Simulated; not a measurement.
# Calculations on AlP

**1. Vibrations**

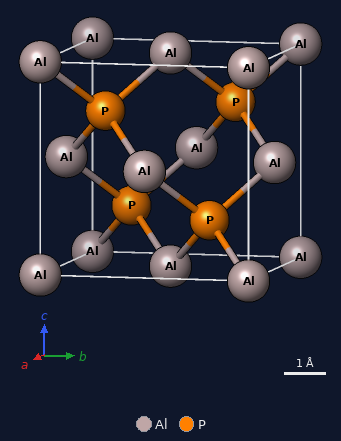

Lattice vibrations of a crystal of AlP relaxed at 11 GPa, space group F-43m (No. 216), at the zone centre. Style: ball-and-stick. Shown: the conventional cell (4 times the calculation's cell), slightly off an axis. Lengths and directions refer to the drawn axes.

These are results of DFT PBEsol, scalar-relativistic, plane waves, PAW, not measurements. Settings: plane-wave cutoff 420 eV; k-point mesh 10 × 10 × 10; occupations fixed; target pressure 11 GPa; no spin polarisation.

Frequencies are those without the non-analytic (LO–TO) term.

> Give the spectrum at this point.

The calculation's cell holds 2 atoms, so there are 3 optical modes, in 1 level. The optical modes span T₂. No level is unstable.

| level | symmetry | frequency (cm⁻¹) | activity |
| --- | --- | --- | --- |
| 1 | T₂ | 491 | infrared- and Raman-active |

The modes drawn as arrows (one member of each degenerate set):

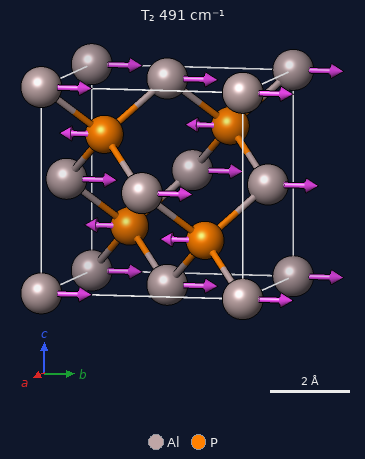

**2. Vibrations**

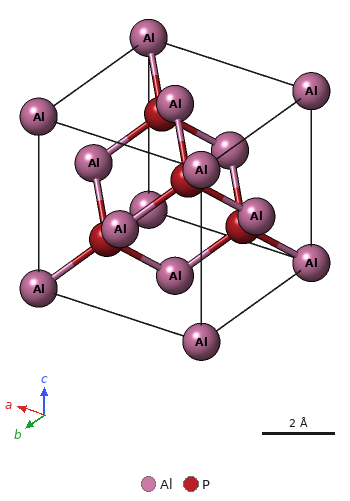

Phonons of crystalline AlP at 1.02 times its rest volume, space group F-43m (No. 216), at the zone centre. A ball-and-stick model of the conventional cell (4 times the calculation's cell), seen from a free direction. Lengths and directions refer to the drawn axes.

Computed with an electronic-structure code, DFT PBEsol, scalar-relativistic, plane waves, PAW.

Input file:
```yaml
crystal:
  lattice:
    - [0.0, 2.7532869936, 2.7532869936]
    - [2.7532869936, 0.0, 2.7532869936]
    - [2.7532869936, 2.7532869936, 0.0]
  atoms:
    - { symbol: Al, position: [0.0, 0.0, 0.0] }
    - { symbol: P, position: [0.75, 0.75, 0.75] }
basis:
  ecutwfc: 420
kpoints:
  mp_grid: { grid: [8, 8, 8] }
hamiltonian:
  xc: pbesol
scf:
  occupations: { method: fixed }
output:
  eigenvalues: true
phonons:
  method: dfpt
  dielectric: true
  rigid_motions: translations
  eigenvectors: true
```

Command:
```bash
dft run input.yaml --threads 1 --pin off --max-ram 3072MiB --backend cpu --events-out ev --progress --plain --runs-dir out
```

Frequencies are those without the non-analytic (LO–TO) term.

Question: List the optical modes.

Answer: The calculation's cell holds 2 atoms, so there are 3 optical modes, in 1 level. The optical modes span T₂. No level is unstable.

```json
{"level": "1", "symmetry": "T₂", "frequency (cm⁻¹)": "424", "activity": "infrared- and Raman-active"}
```

The displacement patterns (one member of each degenerate set):

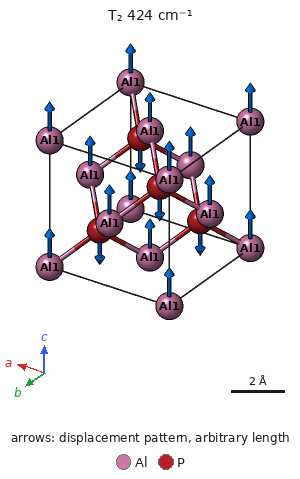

**3. One mode**

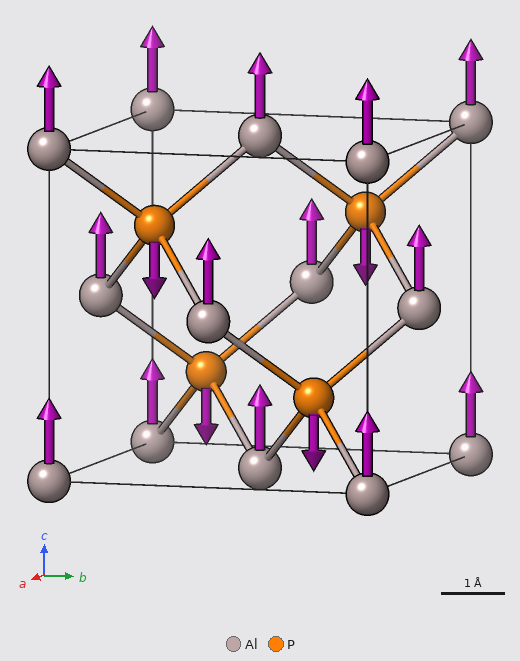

One vibrational mode of crystalline AlP relaxed at 5 GPa at the zone centre. Displacements are drawn as purple arrows; their common scale and sign are arbitrary. A ball-and-stick model of the conventional cell (4 times the calculation's cell), seen slightly off an axis. Lengths and directions refer to the drawn axes.

The calculation used an electronic-structure code, DFT PBEsol, scalar-relativistic, plane waves, PAW. (plane-wave cutoff 420 eV; k-point mesh 10 × 10 × 10; occupations fixed; target pressure 5 GPa; no spin polarisation)

Frequencies are those without the non-analytic (LO–TO) term.

Q: Give the symmetry, activity and frequency of this mode.

A: This is the T₂ mode (triply degenerate; one member of the set is drawn) at 57.3 meV, the only optical level, infrared- and Raman-active by symmetry. The Al sublattice moves against the P sublattice, along c; the kinetic energy is shared as Al 53 %, P 47 %. Its infrared intensity is 23 (D/Å)²/amu for the set. The value is the transverse one; the longitudinal partner lies at 515 cm⁻¹.

**4. One mode**

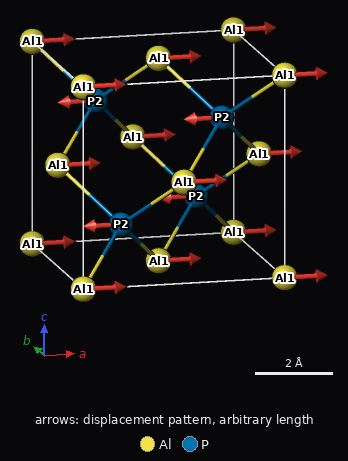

One vibrational mode of crystalline AlP at 0.98 times its rest volume at the zone centre. Displacements are drawn as red arrows; their common scale and sign are arbitrary. The picture is a ball-and-stick view of the conventional cell (4 times the calculation's cell), seen slightly off an axis. Lengths and directions refer to the drawn axes.

Theory: DFT PBEsol, scalar-relativistic, plane waves, PAW. (plane-wave cutoff 420 eV; k-point mesh 8 × 8 × 8; occupations fixed; no spin polarisation)

Frequencies are those without the non-analytic (LO–TO) term.

### What mode is this, and where does it lie in the spectrum?

This is the T₂ mode (triply degenerate; one member of the set is drawn) at 445 cm⁻¹, the only optical level, infrared- and Raman-active by symmetry. The Al sublattice moves against the P sublattice, along a; the kinetic energy is shared as Al 53 %, P 47 %. Its infrared intensity is 24 (D/Å)²/amu for the set. The value is the transverse one; the longitudinal partner lies at 499 cm⁻¹.

**5. Softest mode**

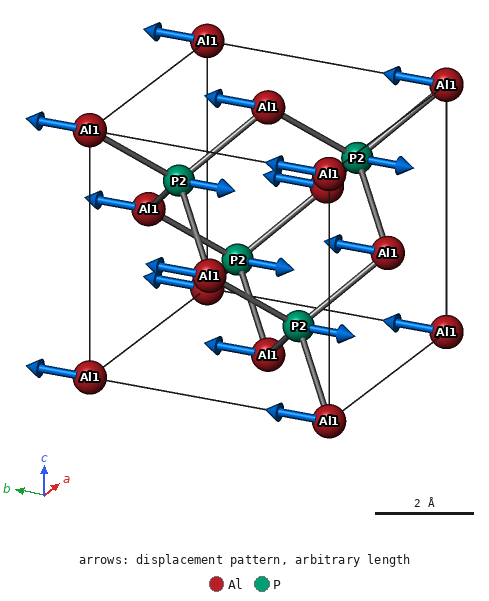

The lowest optical mode of a crystal of AlP, space group F-43m (No. 216), at the zone centre. The blue arrows are the displacements of the atoms (eigenvector over the root of the mass), of arbitrary overall length and sign. A ball-and-stick model of the conventional cell (4 times the calculation's cell), seen from a free direction. Lengths and directions refer to the drawn axes.

Level of theory: DFT PBEsol, scalar-relativistic, plane waves, PAW.

The input:
```yaml
crystal:
  lattice:
    - [0.0, 2.735172739, 2.735172739]
    - [2.735172739, 0.0, 2.735172739]
    - [2.735172739, 2.735172739, 0.0]
  atoms:
    - { symbol: Al, position: [0.0, 0.0, 0.0] }
    - { symbol: P, position: [0.75, 0.75, 0.75] }
basis:
  ecutwfc: 420
kpoints:
  mp_grid: { grid: [8, 8, 8] }
hamiltonian:
  xc: pbesol
scf:
  occupations: { method: fixed }
output:
  eigenvalues: true
phonons:
  method: dfpt
  dielectric: true
  rigid_motions: translations
  eigenvectors: true
```

Launched with:
```bash
dft run input.yaml --threads 1 --pin off --max-ram 3072MiB --backend cpu --events-out ev --progress --plain --runs-dir out
```

Frequencies are those without the non-analytic (LO–TO) term.

**Is the structure stable against all modes at this point?**

Yes: this softest mode has a real frequency, and so have all others here. That speaks for this wave vector alone: the rest of the zone isn't judged here. This is the T₂ mode (triply degenerate; one member of the set is drawn) at 434 cm⁻¹, the only optical level, infrared- and Raman-active by symmetry. The Al sublattice moves against the P sublattice, along b; the kinetic energy is shared as Al 53 %, P 47 %. Its infrared intensity is 24 (D/Å)²/amu for the set. The value is the transverse one; the longitudinal partner lies at 489 cm⁻¹.

**6. Softest mode**

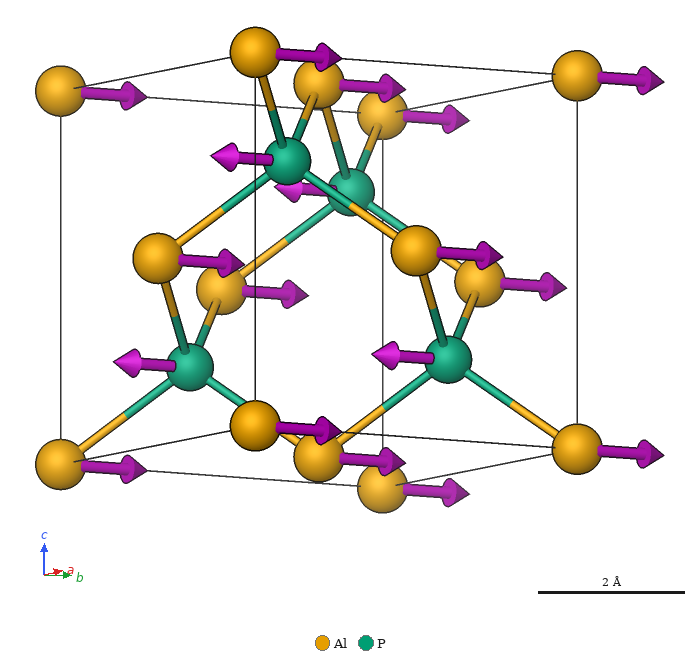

The lowest optical mode of a crystal of AlP relaxed at 22 GPa, space group F-43m (No. 216), at the zone centre. Displacements are drawn as purple arrows; their common scale and sign are arbitrary. Style: ball-and-stick. Shown: the conventional cell (4 times the calculation's cell), from a free direction. Lengths and directions refer to the drawn axes.

Level of theory: DFT PBEsol, scalar-relativistic, plane waves, PAW.

Input file:
```yaml
crystal:
  lattice:
    - [0.0, 2.5784997516, 2.5784997516]
    - [2.5784997516, 0.0, 2.5784997516]
    - [2.5784997516, 2.5784997516, 0.0]
  atoms:
    - { symbol: Al, position: [0.0, 0.0, 0.0] }
    - { symbol: P, position: [0.75, 0.75, 0.75] }
basis:
  ecutwfc: 420
kpoints:
  mp_grid: { grid: [10, 10, 10] }
hamiltonian:
  xc: pbesol
scf:
  occupations: { method: fixed }
output:
  eigenvalues: true
phonons:
  method: dfpt
  dielectric: true
  rigid_motions: translations
  eigenvectors: true
```

Run as
```bash
dft run input.yaml --threads 1 --pin off --max-ram 3072MiB --backend cpu --events-out ev --progress --plain --runs-dir out
```

Frequencies are those without the non-analytic (LO–TO) term.

Question: Is the structure stable against all modes at this point?

Answer: Yes: this softest mode has a real frequency, and so have all others here. That speaks for this wave vector alone: the rest of the zone isn't judged here. This is the T₂ mode (triply degenerate; one member of the set is drawn) at 16.0 THz, the only optical level, infrared- and Raman-active by symmetry. The Al sublattice moves against the P sublattice, along b; the kinetic energy is shared as Al 53 %, P 47 %. Its infrared intensity is 22 (D/Å)²/amu for the set. The value is the transverse one; the longitudinal partner lies at 584 cm⁻¹.

Time and hardware: 6 timed runs behind this (PBEsol phonon) took 49 to 93 s of wall time each (median 68 s), on one thread of AMD EPYC (Zen 3). The hosts were shared with other jobs. The program was a development build.
